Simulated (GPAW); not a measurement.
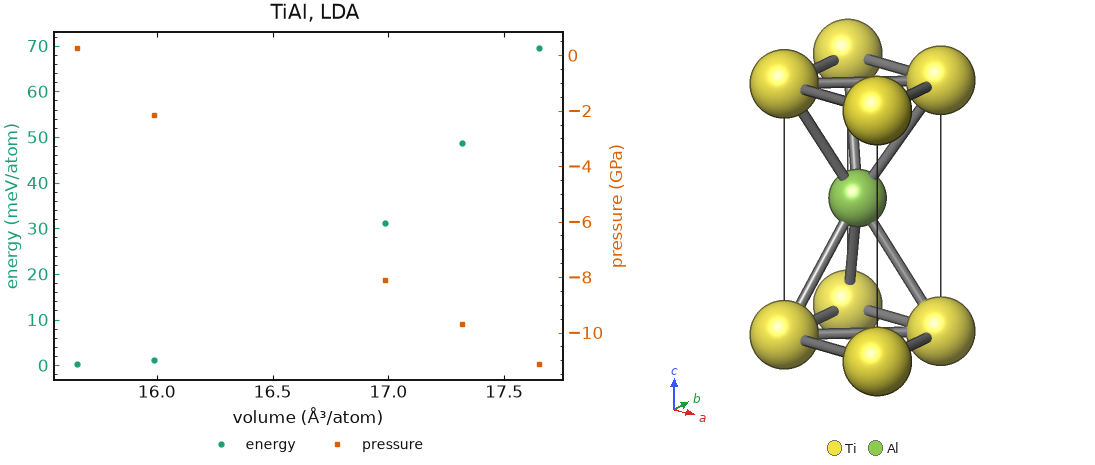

The plot gives the computed energy and pressure against volume for TiAl, space group P-6m2 (No. 187). The conventional cell is drawn beside the plot.

Cell as given: a = 2.867 Å, b = 2.867 Å, c = 4.678 Å, α = 90.00°, β = 90.00°, γ = 120.00°; 2 atoms.

Calculation (GPAW 26.7.0): PAW DFT in plane waves, on a grid or in atomic orbitals, no spin polarisation; energies at scaled volumes of the given cell, shape and fractions fixed, counted from the fit's minimum, third-order Birch-Murnaghan fit. Level: LDA.

```tsv
setting	value
k mesh	9×9×5
occupations	Fermi–Dirac
smearing width	0.05 eV
potentials	GPAW PAW data sets (gpaw data 1.2.1)
wave cutoff	600 eV
program settings	basis pw
```

The points at volume 16.32 Å³/atom and 16.65 Å³/atom are left out of the plot. What values does the calculation give there?

```
volume (Å³/atom)  energy (meV/atom)  pressure (GPa)
           16.32               7.01           -4.35
           16.65              17.13           -6.32
```

Caveats: the atomic fractions, and in a volume scan the shape, are frozen while scaling, which makes layered, chain and framework solids too stiff.

Time and hardware: the LDA equation of state behind this (2 atoms in its input) took 1.7 min on one thread of Arm Neoverse V1. The host was shared with other jobs, which can slow a run.
